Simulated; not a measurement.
MgO: single-point calculation (part 1 of 2)

- system: MgO (slab, 24 atoms in the cell)
- method: DFT PBE+D3(BJ), scalar-relativistic, plane waves, PAW, no spin polarisation

The structure derives from an entry of the Crystallography Open Database. It belongs to a series of runs on one base structure; here: the slab at its places in the relaxed adsorbed structure. Figures and captions count atoms from 1; the log counts them from 0 in places.

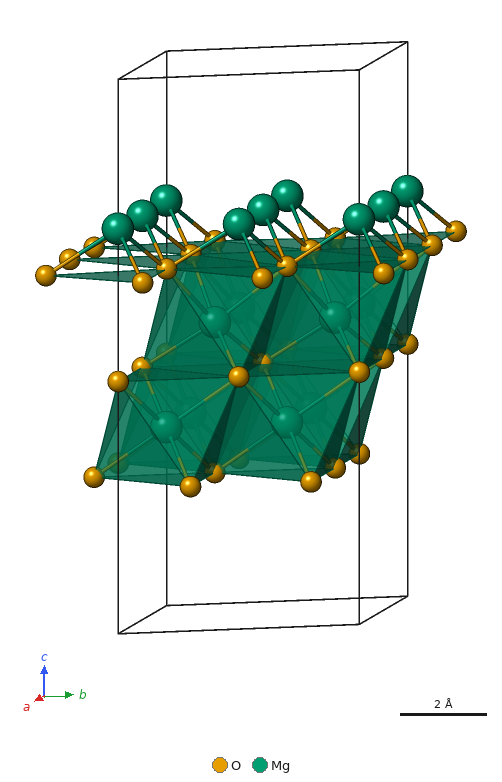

**Figure 1.** The input geometry (polyhedral view of the cell of the calculation, with the vacuum cut short, seen slightly off an axis; polyhedra are completed across the faces of the cell).

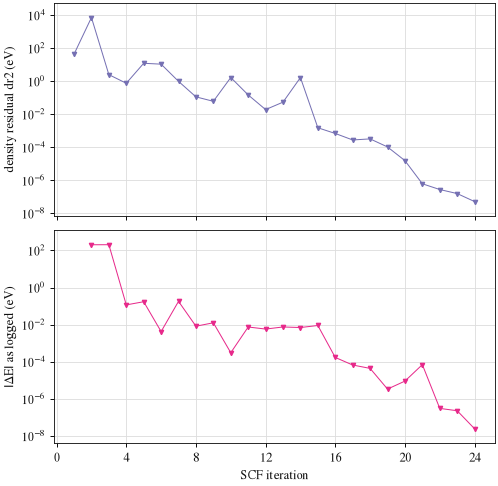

**Figure 2.** Convergence of the self-consistent field: density residual dr2 and size of the energy change against the SCF iteration. The residual falls unevenly and jumps up by a factor of two or more 5 times on the way down.

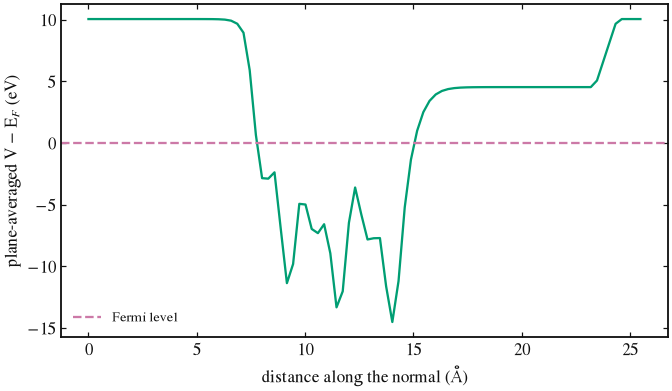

**Figure 3.** Plane average of the electrostatic potential energy of an electron across the cell, from the Fermi level. The vacuum level lies 4.54 eV above the Fermi level on the upper side and 10.06 eV on the lower.

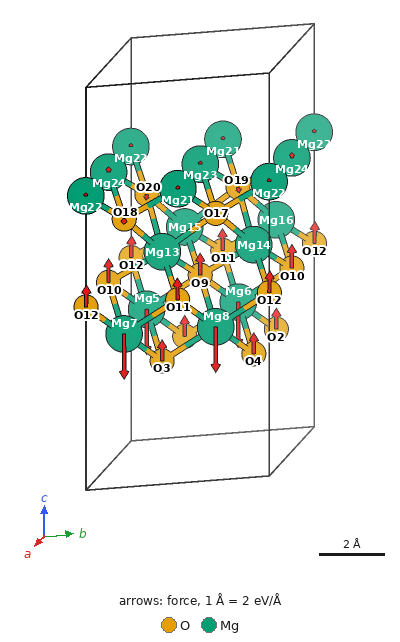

**Figure 4.** Forces on the atoms as red arrows (ball-and-stick view of the cell of the calculation, with the vacuum cut short, seen slightly off an axis; atoms are numbered from 1 in the order of the input); the smallest are left out. The largest act on Mg8 (3.00 eV/Å); Mg5, Mg6, Mg7 (2.98 eV/Å); O10 (1.58 eV/Å); O9, O11, O12 (1.47 eV/Å), among others. The geometry is not a stationary point of this energy.

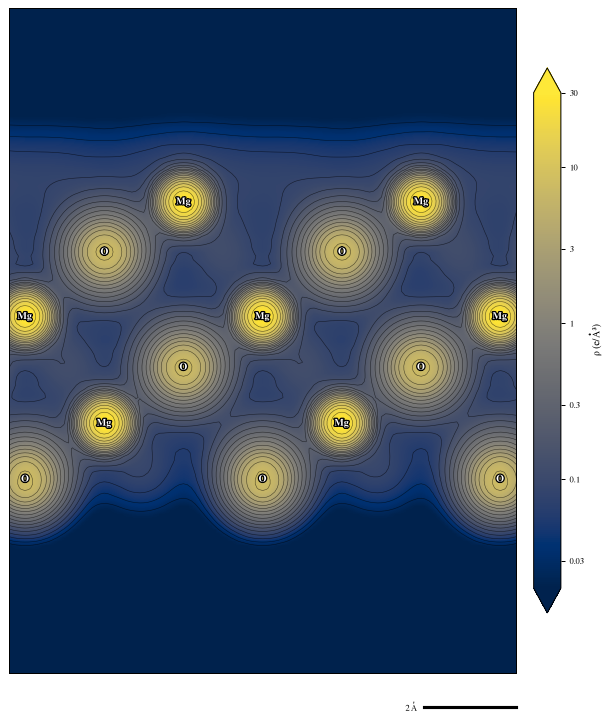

**Figure 5.** Valence charge density (pseudo) on the (110) plane of the calculation cell, a cut from vacuum to vacuum. Atoms in the plane: O and Mg. Mg–O (2.04 Å): ρ is about 0.4 e/Å³ halfway. Mg–O (2.10 Å): ρ is about 0.33 e/Å³ halfway. Mg–O (2.22 Å): ρ is about 0.26 e/Å³ halfway. The density dies away to nearly zero in the vacuum. In a PAW calculation such maps are meaningful between the atoms, not at the nuclei.

These pictures come from the run below.

**The input**
```yaml
crystal:
  lattice:
    - [5.9506164682, 0.0, 0.0]
    - [-2.9753082341, 5.1533850297, 0.0]
    - [0.0, 0.0, 25.7696225009]
  atoms:
    - { symbol: O, position: [0.1666666667, 0.3333333333, 0.310443042] }
    - { symbol: O, position: [0.1666666667, 0.8333333333, 0.310443042] }
    - { symbol: O, position: [0.6666666667, 0.3333333333, 0.310443042] }
    - { symbol: O, position: [0.6666666667, 0.8333333333, 0.310443042] }
    - { symbol: Mg, position: [0.3333333333, 0.1666666667, 0.3575785598] }
    - { symbol: Mg, position: [0.3333333333, 0.6666666667, 0.3575785598] }
    - { symbol: Mg, position: [0.8333333333, 0.1666666667, 0.3575785598] }
    - { symbol: Mg, position: [0.8333333333, 0.6666666667, 0.3575785598] }
    - { symbol: O, position: [0.5, 0.5, 0.4047140776] }
    - { symbol: O, position: [0.5, 0.0, 0.4047140776] }
    - { symbol: O, position: [0.0, 0.5, 0.4047140776] }
    - { symbol: O, position: [0.0, 0.0, 0.4047140776] }
    - { symbol: Mg, position: [0.6672736353, 0.3345598727, 0.4474275631] }
    - { symbol: Mg, position: [0.6672758263, 0.8327938031, 0.4474285705] }
    - { symbol: Mg, position: [0.1666959105, 0.3333789218, 0.4474931339] }
    - { symbol: Mg, position: [0.1654963386, 0.8327723324, 0.4474279593] }
    - { symbol: O, position: [0.8334279967, 0.6668328409, 0.4998436631] }
    - { symbol: O, position: [0.8354605739, 0.1678740663, 0.5016911944] }
    - { symbol: O, position: [0.3324531093, 0.6649106581, 0.5017460029] }
    - { symbol: O, position: [0.3324301101, 0.1678353066, 0.5017336201] }
    - { symbol: Mg, position: [-0.0007936864, 0.5009706041, 0.5439962053] }
    - { symbol: Mg, position: [-0.000765466, -0.0014249282, 0.5439899746] }
    - { symbol: Mg, position: [0.5019380619, 0.5010924387, 0.5440261769] }
    - { symbol: Mg, position: [0.5002114986, 0.0002874075, 0.5428599532] }
basis:
  ecutwfc: 420
kpoints:
  mp_grid: { grid: [3, 3, 1] }
hamiltonian:
  xc: pbe
  dispersion: d3bj
scf:
  occupations: { method: gaussian, width: 0.05 }
output:
  forces: true
  eigenvalues: true
  write_density: true
  volumetric_format: npy
efield:
  axis: 3
  dipole_correction: true
  ramp_width: 0.04
```

Command:
```bash
dft run input.yaml --threads 4 --pin off --max-ram 12288MiB --backend cpu --events-out ev --progress --plain --runs-dir out
```

**Log**
```
Engine: dft, x86_64-unknown-linux-gnu
Pseudopotentials: kind: paw
Pseudopotential: O, paw, valence charge 6, recommended cutoff 420 eV (normal), O.paw
Pseudopotential: Mg, paw, valence charge 10, recommended cutoff 420 eV (normal), Mg.paw
Functional definition: PBE
  parameter kappa = 0.804
  parameter beta = 0.06672455060314922
  exchange = pbe_x(kappa = kappa, mu = beta*pi^2/3)
  correlation = pbe_c(beta = beta)
Crystal: 24 atoms, lattice volume = 790.247 Å³
Basis set: ecut = 420 eV, 15375 PW (Γ), exchange–correlation on 80×80×360 points (8 copies of the dense FFT grid, shifted against one another)
Bands: 120, of which v1, the nominal top of the filled ones, is band 96 counted from 1 (95 counted from 0)
Symmetry: 1 space group operations
Space group: P1 (ITA 1), of the structure as read, at distance tolerance 9.2e-5 Å
k-points: 5 of 9 (time reversal used)
Non-local potential: O, projectors of the file, l = 0: 2, l = 1: 2, l = 2: 1
Non-local potential: Mg, projectors of the file, l = 0: 3, l = 1: 2, l = 2: 1
PAW form: soft (Blöchl's): semilocal exchange-correlation on the pseudo side does not see the compensation charge
PAW one-centre angular grid: O, 110 points (default); XC on 64 Gauss nodes
PAW one-centre angular grid: Mg, 110 points (default); XC on 64 Gauss nodes
Initial density: superposition of atomic densities (neutral atoms: chi_scale 0, normalization atom), corrected by the library's trained network
Initial wavefunctions: pseudopotential atomic-orbital guess
Functional: x = pbe(κ = 0.804, μ = 0.2195149727645171), c = pbe(β = 0.06672455060314922)
```

The PBE+D3(BJ) single point behind this (24 atoms in its input) needed 22 s of wall time on 4 threads of Intel Xeon Platinum 8488C (Sapphire Rapids), with a peak memory of 1.9 GiB. The host was shared with other jobs. The program was a development build.
